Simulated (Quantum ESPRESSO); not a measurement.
Run report: InPd, band-structure run (part 2 of 2)

InPd (Pm-3m, 2 atoms in the cell); Kohn-Sham DFT of a periodic cell, PBEsol, GBRV 1.5 PBEsol, no spin polarisation (Quantum ESPRESSO 7.5); cutoff 761.92 eV, 8×8×8 k-mesh, fermi-dirac of 0.05 eV. The structure derives from a Materials Project entry.

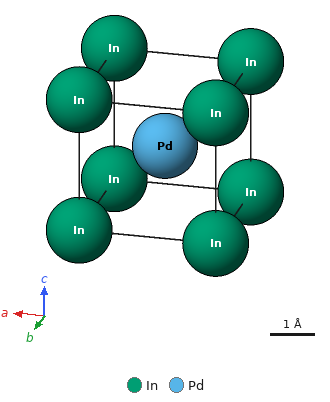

Figure 1. The structure (spheres-only view of the cell of the calculation, seen at an oblique angle). An atom can appear more than once, as a periodic image.

The program's output, continued
```
          k = 0.0000 0.3750-0.5000 (  1676 PWs)   bands (ev):

   -34.1576 -34.1526 -34.1239   1.3279   1.4239   1.5190   1.5387   1.8130
     9.8615  12.1819  13.1942  13.3634  13.4971  13.5502  14.8168  18.3695
    19.4765  25.5970  27.2754  27.7237  29.2015  30.8933

          k = 0.0000-0.5000-0.5000 (  1652 PWs)   bands (ev):

   -34.1571 -34.1571 -34.1235   1.2925   1.4330   1.5138   1.5138   1.8624
     9.9525  12.6358  13.4525  13.4525  13.7620  13.7620  14.4412  17.5704
    18.5823  25.5830  27.4642  27.4642  29.9315  30.8450

          k = 0.1250 0.1250 0.1250 (  1683 PWs)   bands (ev):

   -34.1327 -34.1323 -34.1323   1.3329   1.3329   1.6183   1.6183   1.6310
     6.7418  12.4071  12.4071  13.3587  13.5959  13.5959  19.5204  19.6619
    19.6619  28.1445  28.1445  28.4296  30.5826  30.5829

          k = 0.1250 0.1250 0.2500 (  1676 PWs)   bands (ev):

   -34.1437 -34.1316 -34.1315   1.3496   1.4605   1.5688   1.5781   1.6299
     7.4531  12.3659  12.4435  13.1837  13.1905  13.6236  17.2330  20.4262
    20.7983  27.6458  28.0004  28.8893  29.2975  30.9329

          k = 0.1250 0.1250 0.3750 (  1678 PWs)   bands (ev):

   -34.1549 -34.1307 -34.1306   1.3666   1.5146   1.5381   1.5875   1.6350
     8.5723  11.6113  12.4975  12.8336  13.3027  13.6580  15.5674  21.6788
    22.2559  25.7211  26.2622  29.0565  29.1554  30.9489

          k = 0.1250 0.1250-0.5000 (  1668 PWs)   bands (ev):

   -34.1596 -34.1303 -34.1303   1.3738   1.4927   1.5215   1.6362   1.6407
     9.6106  10.6278  12.5569  12.6623  13.3982  13.6646  15.0438  22.8449
    23.2752  24.1216  25.2347  29.2689  29.3708  30.8709

          k = 0.1250 0.2500 0.2500 (  1677 PWs)   bands (ev):

   -34.1429 -34.1425 -34.1307   1.4127   1.5089   1.5393   1.5680   1.5850
     8.1000  12.3148  12.6152  13.0222  13.2344  13.4738  17.7240  18.4184
    21.4064  25.5540  28.4781  28.7055  28.9320  30.9359

          k = 0.1250 0.2500 0.3750 (  1679 PWs)   bands (ev):

   -34.1538 -34.1417 -34.1298   1.4353   1.4461   1.5255   1.5774   1.6594
     9.0613  11.8565  12.6014  12.9055  13.4820  13.6188  15.9862  19.3436
    22.5365  23.2565  26.5161  28.5695  29.6798  30.9471

          k = 0.1250 0.2500-0.5000 (  1674 PWs)   bands (ev):

   -34.1584 -34.1413 -34.1294   1.4166   1.4453   1.5065   1.5769   1.7113
     9.7731  11.3238  12.5507  12.8548  13.5715  13.9599  15.1034  20.3552
    21.8214  23.4149  25.3394  28.4824  30.3959  30.9228

          k = 0.1250 0.3750 0.3750 (  1661 PWs)   bands (ev):

   -34.1528 -34.1526 -34.1288   1.3682   1.4755   1.5152   1.5257   1.7652
     9.6697  12.0403  12.6501  12.9898  13.7724  13.8438  16.0062  17.9469
    20.9517  23.3155  26.9296  27.0631  29.2342  30.9340

          k = 0.1250 0.3750-0.5000 (  1674 PWs)   bands (ev):

   -34.1572 -34.1522 -34.1285   1.3377   1.4852   1.4976   1.5181   1.8147
     9.9824  12.1437  12.5579  12.9921  13.8694  14.5488  15.0925  18.3259
    19.6219  23.9111  26.0366  27.2176  29.1371  30.9193

          k = 0.1250-0.5000-0.5000 (  1664 PWs)   bands (ev):

   -34.1568 -34.1568 -34.1281   1.3057   1.4941   1.4941   1.4957   1.8637
    10.0865  12.5823  12.5823  12.8597  14.4473  14.8979  14.8979  17.4410
    18.6305  24.2798  26.5194  26.5194  28.3961  30.9214

          k = 0.2500 0.2500 0.2500 (  1677 PWs)   bands (ev):

   -34.1420 -34.1416 -34.1416   1.5014   1.5193   1.5193   1.5521   1.5521
     8.6582  12.4539  12.4539  13.2590  13.2590  13.3056  18.7302  18.8495
    18.8495  25.5654  26.3492  26.3492  30.9185  31.9044

          k = 0.2500 0.2500 0.3750 (  1666 PWs)   bands (ev):

   -34.1528 -34.1408 -34.1407   1.4344   1.4772   1.5207   1.5589   1.6861
     9.4667  12.0557  12.2262  13.2014  13.5044  13.9763  16.6904  19.3709
    20.3268  23.3833  24.2651  26.8762  30.2738  30.9429

          k = 0.2500 0.2500-0.5000 (  1674 PWs)   bands (ev):

   -34.1573 -34.1404 -34.1403   1.4052   1.4596   1.5223   1.5621   1.7424
    10.0193  11.6387  12.1272  13.1992  13.6019  14.8170  15.3988  19.9000
    21.5946  22.2196  22.7987  27.3969  29.3824  30.9390

          k = 0.2500 0.3750 0.3750 (  1669 PWs)   bands (ev):

   -34.1518 -34.1517 -34.1398   1.3855   1.4678   1.4682   1.6233   1.7690
    10.0098  11.8942  12.0539  13.3797  13.9306  14.5730  17.2393  17.8231
    20.6233  21.6659  24.5044  25.0357  28.3719  30.9428

          k = 0.2500 0.3750-0.5000 (  1672 PWs)   bands (ev):

   -34.1563 -34.1513 -34.1395   1.3605   1.4470   1.4687   1.6340   1.8197
    10.3211  11.8135  11.9068  13.4166  14.1089  15.6771  15.8906  18.2091
    20.1112  21.7954  23.5147  25.5476  27.1698  30.9436

          k = 0.2500-0.5000-0.5000 (  1672 PWs)   bands (ev):

   -34.1559 -34.1559 -34.1391   1.3373   1.4468   1.4468   1.6491   1.8666
    10.4667  11.8481  11.8481  13.4566  14.4620  16.4292  16.4292  17.0277
    18.8236  22.2701  24.5604  24.5604  25.6635  30.9446

          k = 0.3750 0.3750 0.3750 (  1679 PWs)   bands (ev):

   -34.1509 -34.1508 -34.1508   1.3914   1.4220   1.4220   1.7728   1.7728
    10.4752  11.6557  11.6557  14.0040  14.0040  15.4974  17.5348  18.8693
    18.8693  22.0162  22.8554  22.8554  26.2626  30.9478

          k = 0.3750 0.3750-0.5000 (  1662 PWs)   bands (ev):

   -34.1553 -34.1504 -34.1504   1.3769   1.4030   1.4201   1.7744   1.8353
    10.7552  11.5088  11.5177  14.0277  14.2654  16.3626  17.0316  18.1439
    20.7502  20.7826  21.3657  23.5764  24.8384  30.9488

          k = 0.3750-0.5000-0.5000 (  1680 PWs)   bands (ev):

   -34.1549 -34.1549 -34.1500   1.3684   1.4002   1.4002   1.8053   1.8696
    10.9725  11.3980  11.3980  14.1558  14.4767  16.3816  18.1993  18.1993
    19.3130  20.9328  22.3808  22.3808  23.1168  30.9498

          k =-0.5000-0.5000-0.5000 (  1640 PWs)   bands (ev):

   -34.1546 -34.1546 -34.1546   1.3812   1.3812   1.3812   1.8709   1.8709
    11.2463  11.2463  11.2463  14.4828  14.4828  16.0049  19.9178  19.9178
    19.9178  20.5078  20.5078  20.5078  21.7102  30.9511

     the Fermi energy is    16.0274 ev

!    total energy              =    -331.90758748 Ry
     estimated scf accuracy    <          3.6E-11 Ry
     smearing contrib. (-TS)   =      -0.00075166 Ry
     internal energy E=F+TS    =    -331.90683582 Ry

     The total energy is F=E-TS. E is the sum of the following terms:
     one-electron contribution =     -79.82525661 Ry
     hartree contribution      =      65.59400232 Ry
     xc contribution           =     -68.69204255 Ry
     ewald contribution        =    -248.98353898 Ry

     convergence has been achieved in  11 iterations

     negative rho (up, down):  7.862E-02 0.000E+00

     Forces acting on atoms (cartesian axes, Ry/au):

     atom    1 type  1   force =     0.00000000    0.00000000    0.00000000
     atom    2 type  2   force =     0.00000000    0.00000000    0.00000000

     Total force =     0.000000     Total SCF correction =     0.000000

     Computing stress (Cartesian axis) and pressure

     negative rho (up, down):  7.862E-02 0.000E+00
          total   stress  (Ry/bohr**3)                   (kbar)     P=      -33.57
  -0.00022822   0.00000000   0.00000000          -33.57        0.00        0.00
   0.00000000  -0.00022822   0.00000000            0.00      -33.57        0.00
   0.00000000   0.00000000  -0.00022822            0.00        0.00      -33.57

=------------------------------------------------------------------------------=
   JOB DONE.
=------------------------------------------------------------------------------=
```

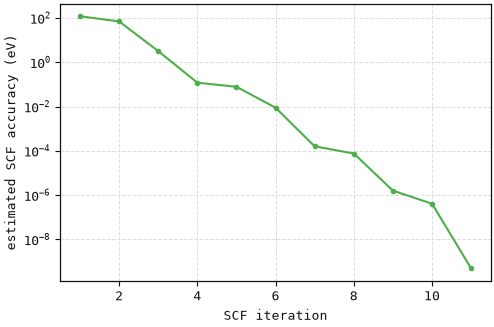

Figure 2. Convergence of the self-consistent field: estimated SCF accuracy against the iteration. The field takes 11 iterations in all.

The run was set up as follows.

Input file
```
&CONTROL
  calculation = 'scf'
  prefix = 'pwscf'
  outdir = './tmp'
  pseudo_dir = './pseudo'
  tprnfor = .true.
  tstress = .true.
  disk_io = 'low'
/
&SYSTEM
  ibrav = 0
  nat = 2
  ntyp = 2
  ecutwfc = 56
  ecutrho = 448
  nbnd = 22
  occupations = 'smearing'
  smearing = 'fd'
  degauss = 0.00367493
/
&ELECTRONS
  conv_thr = 4d-10
  electron_maxstep = 120
  mixing_beta = 0.5
/
ATOMIC_SPECIES
In   114.8180 in_pbesol_v1.4.uspp.F.UPF
Pd   106.4200 pd_pbesol_v1.4.uspp.F.UPF
CELL_PARAMETERS angstrom
   3.2718847800    0.0000000000    0.0000000000
   0.0000000000    3.2718847800    0.0000000000
   0.0000000000    0.0000000000    3.2718847800
ATOMIC_POSITIONS crystal
In     0.0000000000    0.0000000000    0.0000000000
Pd     0.5000000000    0.5000000000    0.5000000000
K_POINTS automatic
8 8 8 0 0 0
```

File bands.in
```
&CONTROL
  calculation = 'bands'
  prefix = 'pwscf'
  outdir = './tmp'
  pseudo_dir = './pseudo'
  disk_io = 'low'
  verbosity = 'high'
/
&SYSTEM
  ibrav = 0
  nat = 2
  ntyp = 2
  ecutwfc = 56
  ecutrho = 448
  nbnd = 22
  occupations = 'smearing'
  smearing = 'fd'
  degauss = 0.00367493
/
&ELECTRONS
  conv_thr = 1d-08
  electron_maxstep = 120
  mixing_beta = 0.5
  diago_full_acc = .true.
  startingwfc = 'random'
/
ATOMIC_SPECIES
In   114.8180 in_pbesol_v1.4.uspp.F.UPF
Pd   106.4200 pd_pbesol_v1.4.uspp.F.UPF
CELL_PARAMETERS angstrom
   3.2718847800    0.0000000000    0.0000000000
   0.0000000000    3.2718847800    0.0000000000
   0.0000000000    0.0000000000    3.2718847800
ATOMIC_POSITIONS crystal
In     0.0000000000    0.0000000000    0.0000000000
Pd     0.5000000000    0.5000000000    0.5000000000
K_POINTS crystal
60
 0.0000000000  0.0000000000  0.0000000000 1
 0.0000000000  0.0714285714  0.0000000000 1
 0.0000000000  0.1428571429  0.0000000000 1
 0.0000000000  0.2142857143  0.0000000000 1
 0.0000000000  0.2857142857  0.0000000000 1
 0.0000000000  0.3571428571  0.0000000000 1
 0.0000000000  0.4285714286  0.0000000000 1
 0.0000000000  0.5000000000  0.0000000000 1
 0.0714285714  0.5000000000  0.0000000000 1
 0.1428571429  0.5000000000  0.0000000000 1
 0.2142857143  0.5000000000  0.0000000000 1
 0.2857142857  0.5000000000  0.0000000000 1
 0.3571428571  0.5000000000  0.0000000000 1
 0.4285714286  0.5000000000  0.0000000000 1
 0.5000000000  0.5000000000  0.0000000000 1
 0.4545454545  0.4545454545  0.0000000000 1
 0.4090909091  0.4090909091  0.0000000000 1
 0.3636363636  0.3636363636  0.0000000000 1
 0.3181818182  0.3181818182  0.0000000000 1
 0.2727272727  0.2727272727  0.0000000000 1
 0.2272727273  0.2272727273  0.0000000000 1
 0.1818181818  0.1818181818  0.0000000000 1
 0.1363636364  0.1363636364  0.0000000000 1
 0.0909090909  0.0909090909  0.0000000000 1
 0.0454545455  0.0454545455  0.0000000000 1
 0.0000000000  0.0000000000  0.0000000000 1
 0.0357142857  0.0357142857  0.0357142857 1
 0.0714285714  0.0714285714  0.0714285714 1
 0.1071428571  0.1071428571  0.1071428571 1
 0.1428571429  0.1428571429  0.1428571429 1
 0.1785714286  0.1785714286  0.1785714286 1
 0.2142857143  0.2142857143  0.2142857143 1
 0.2500000000  0.2500000000  0.2500000000 1
 0.2857142857  0.2857142857  0.2857142857 1
 0.3214285714  0.3214285714  0.3214285714 1
 0.3571428571  0.3571428571  0.3571428571 1
 0.3928571429  0.3928571429  0.3928571429 1
 0.4285714286  0.4285714286  0.4285714286 1
 0.4642857143  0.4642857143  0.4642857143 1
 0.5000000000  0.5000000000  0.5000000000 1
 0.4545454545  0.5000000000  0.4545454545 1
 0.4090909091  0.5000000000  0.4090909091 1
 0.3636363636  0.5000000000  0.3636363636 1
 0.3181818182  0.5000000000  0.3181818182 1
 0.2727272727  0.5000000000  0.2727272727 1
 0.2272727273  0.5000000000  0.2272727273 1
 0.1818181818  0.5000000000  0.1818181818 1
 0.1363636364  0.5000000000  0.1363636364 1
 0.0909090909  0.5000000000  0.0909090909 1
 0.0454545455  0.5000000000  0.0454545455 1
 0.0000000000  0.5000000000  0.0000000000 1
 0.5000000000  0.5000000000  0.0000000000 1
 0.5000000000  0.5000000000  0.0625000000 1
 0.5000000000  0.5000000000  0.1250000000 1
 0.5000000000  0.5000000000  0.1875000000 1
 0.5000000000  0.5000000000  0.2500000000 1
 0.5000000000  0.5000000000  0.3125000000 1
 0.5000000000  0.5000000000  0.3750000000 1
 0.5000000000  0.5000000000  0.4375000000 1
 0.5000000000  0.5000000000  0.5000000000 1
```

Launched with:
```bash
OMP_NUM_THREADS=1 mpirun -n 2 pw.x -nk 2 -in pw.in > pw.out
OMP_NUM_THREADS=1 mpirun -n 2 pw.x -nk 2 -in bands.in > bands.out
```

Results in brief

```json
{"quantity": "outcome", "value": "converged"}
{"quantity": "space group (tolerance 0.01 Å)", "value": "Pm-3m (221)"}
{"quantity": "electrons treated", "value": "29"}
{"quantity": "free energy", "value": "−4515.8328 eV"}
{"quantity": "Fermi energy", "value": "16.027 eV"}
{"quantity": "gap on the k-point mesh", "value": "none (metallic)"}
{"quantity": "pressure", "value": "−3.36 GPa"}
{"quantity": "largest force (length of the vector)", "value": "under 0.001 eV/Å"}
{"quantity": "hardware", "value": "2 threads of Arm Neoverse V2, 24 GiB of memory available, shared host"}
{"quantity": "wall time", "value": "25 s (CPU time 50 s)"}
{"quantity": "peak memory", "value": "0.24 GiB"}
```

Notes on the run: negative rho.
